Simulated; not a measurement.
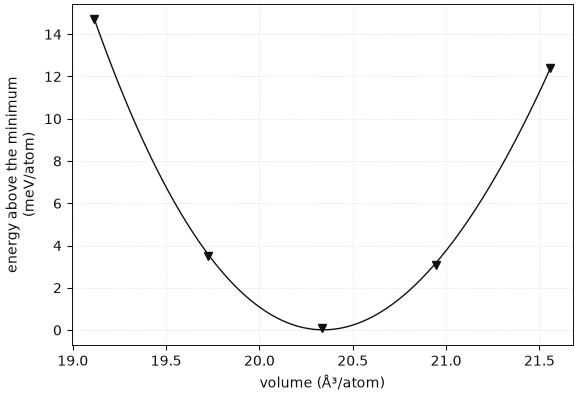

The figure shows the energy above the minimum against volume.

Computed with an electronic-structure code: third-order Birch-Murnaghan fit to density functional energies at scaled volumes of the given relaxed cell, shape and atoms relaxed at each volume (as far as symmetry leaves them free); energies count from the fitted minimum; plane waves with PAW datasets, Γ-centred k mesh. Level: PBE, collinear spin. The state reached is ferromagnetic.

For which of these solids was it computed?
A. MnSb, P6_3/mmc (No. 194)
B. Fe, Im-3m (No. 229)
C. CoO, Fm-3m (No. 225)

A, MnSb: energy above the minimum from 0.1 meV/atom to 14.7 meV/atom, V0 20.34 Å³/atom, B0 58.8 GPa. The others give: CoO, energy above the minimum from 0.0 meV/atom to 18.7 meV/atom, V0 9.589 Å³/atom, B0 167 GPa; Fe, energy above the minimum from 0.3 meV/atom to 26.3 meV/atom, V0 11.35 Å³/atom, B0 186 GPa.

For CoO, limits of the calculation: another magnetic order may lie lower; pressure derivative unusual.

Run times: 15 of the runs behind this took 9 to 54 s of wall time each (median 22 s), on one thread of various AMD EPYC and Arm Neoverse processors. The hosts were shared with other jobs. The program was a development build.
